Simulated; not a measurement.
System: CsBrF₆, space group R-3 (No. 148).

Structure:
```xyz
8
Lattice="4.0835 2.3576 2.7542 -4.0835 2.3576 2.7542 0.0000 -4.7153 2.7542" Properties=species:S:1:pos:R:3 pbc="T T T"
Cs    0.0000    0.0000    4.1312
Br    0.0000    0.0000    0.0000
F    -2.9332   -1.3342    4.3922
F     2.6221   -1.8731    4.3922
F     0.3111    3.2073    4.3922
F     2.9332    1.3342    3.8703
F    -2.6221    1.8731    3.8703
F    -0.3111   -3.2073    3.8703
```

Method: volume and cell lengths of one structure relaxed by several density functionals; plane waves with PAW datasets, Γ-centred k mesh. All runs: no spin polarisation.

| setting | value |
| --- | --- |
| occupations | Gaussian |
| smearing width | 0.02 eV |

The space group named is that of the starting cell.

Describe the result: the volume by functional. The cases: LDA; PBE; PBE+D3(BJ).

LDA gives 16.03 Å³/atom, PBE+D3(BJ) 18.92 Å³/atom and PBE 20.37 Å³/atom.

```json
{"functional": "LDA", "volume (Å³/atom)": "16.03", "gap on the k mesh (eV)": "4.031"}
{"functional": "PBE", "volume (Å³/atom)": "20.37", "gap on the k mesh (eV)": "4.027"}
{"functional": "PBE+D3(BJ)", "volume (Å³/atom)": "18.92", "gap on the k mesh (eV)": "4.013"}
```

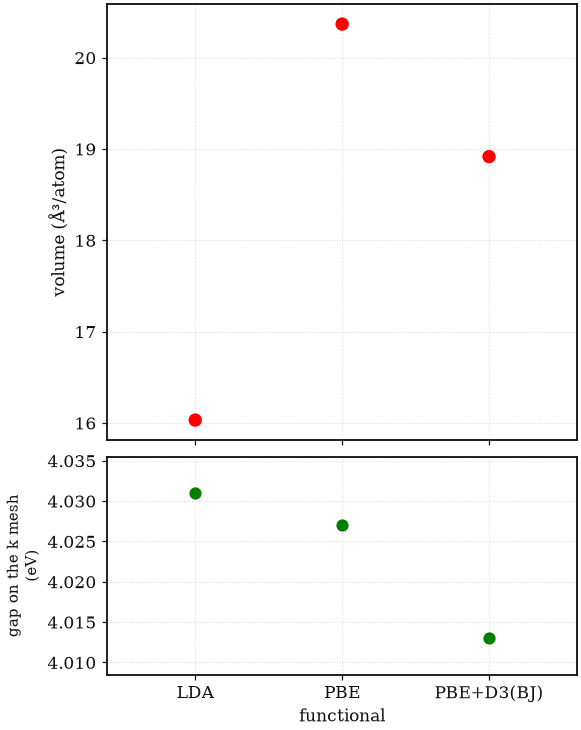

Wall time of the runs with 8 atoms in the input, where recorded: PBE cell relaxation, 54 s on 4 threads; LDA cell relaxation, 2.1 min on 2 threads; PBE+D3(BJ) cell relaxation, 2.1 min on 2 threads. They ran on Arm Neoverse V2. The times give a sense of scale, and aren't a controlled comparison. The hosts were shared, so the times are rough. The program was a development build.
